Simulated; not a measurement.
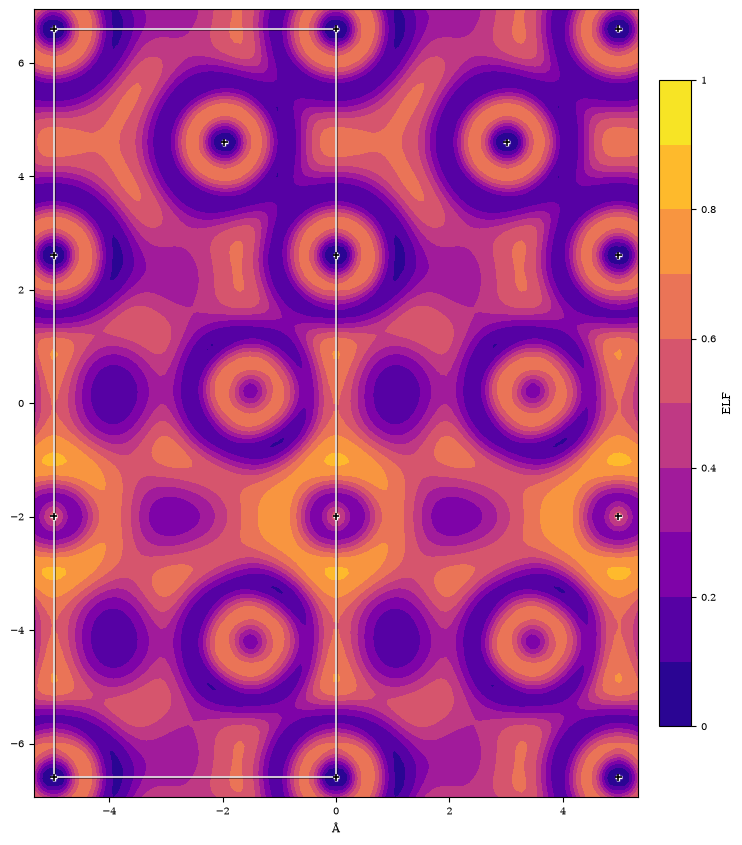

The ELF on a plane through atoms (crosses mark nuclei in the plane).

Theory: DFT PBEsol, scalar-relativistic, plane waves, PAW.

Candidates:
A. Ti5Si, a = 4.98 Å, b = 4.98 Å, c = 13.20 Å, α = 90.00°, β = 90.00°, γ = 120.00°. Space group R32; a cell that goes back to a database of computed crystals (as listed there, or changed since), not necessarily the ambient phase; computed without spin polarisation.
B. Ti, a = 2.90 Å, b = 2.90 Å, c = 4.59 Å, α = 90.00°, β = 90.00°, γ = 120.00°. Space group P6₃/mmc; computed without spin polarisation.
C. Ti18O (cell with a defect), a = 6.81 Å, b = 6.81 Å, c = 6.81 Å, α = 79.48°, β = 79.48°, γ = 79.48°. Computed without spin polarisation.

Question: Which candidate gave the map?

Answer: Candidate A: Ti5Si on the (100) plane of the conventional cell, which holds Ti and Si. Ti–Ti (2.80 Å): the ELF is about 0.15 at the midpoint; no shared electron pair shows on this line.

Timing: 3 timed runs behind this (inputs of 2 to 19 atoms) needed 20 s to 2.8 min of wall time each, on 1 to 4 threads of Arm Neoverse V2 or Intel Xeon 6975P-C (Granite Rapids). The hosts were shared, and the program was a development build.
